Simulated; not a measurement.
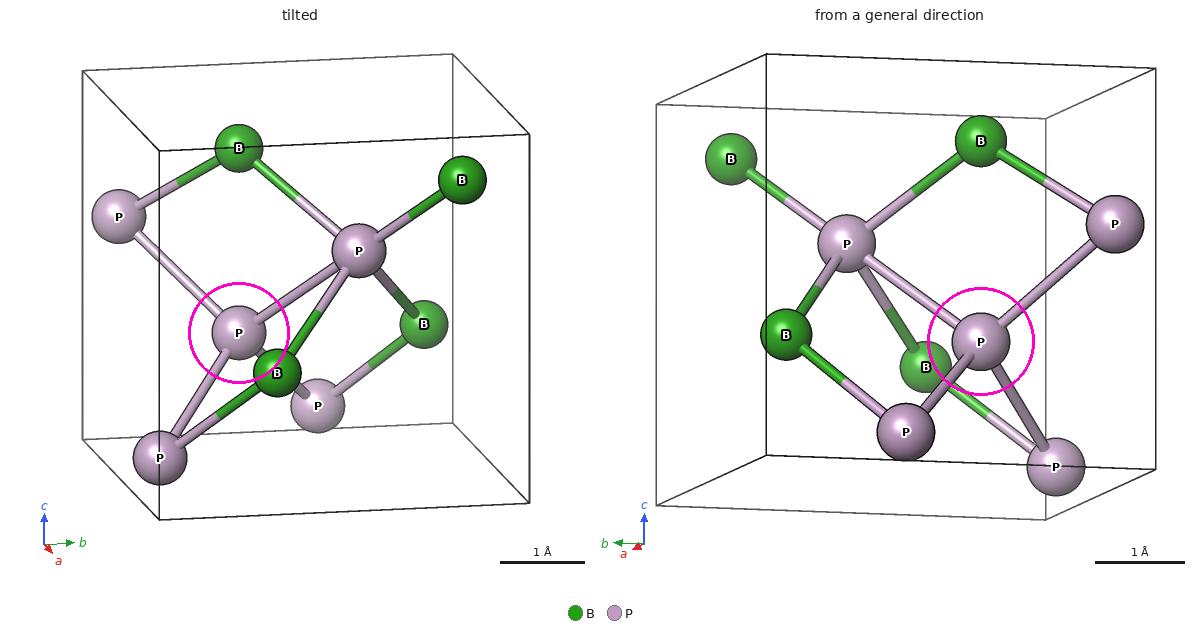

The image is a ball-and-stick drawing of a crystal, viewed slightly off an axis and from a general direction. Lines trace the edges of the supercell. The host is BP, in a cell of 8 sites, and the cell is neutral. A ring marks the defect's site.

Where does the cell differ from the host, and how?

An interstitial phosphorus atom. It is bonded to four P in a tetrahedral arrangement at about 2.1 Å.

Level of theory and settings: DFT PBE, scalar-relativistic, plane waves, PAW, a kinetic-energy cutoff of 420 eV, k-point mesh 3×3×3, Gaussian smearing of 0.01 eV, collinear spins.

Does the defect leave unpaired spin?

No net moment in this solution; with an odd number of electrons that comes from partly filled bands.

The atoms were relaxed in the host's cell with DFT PBE, scalar-relativistic, plane waves, PAW.

Timing: the PBE relaxation behind this (9 atoms in its input) took 5.1 s (wall time) on 4 threads of Arm Neoverse V2, with a peak memory of 0.34 GiB. The machine was shared with other jobs. The program was a development build.
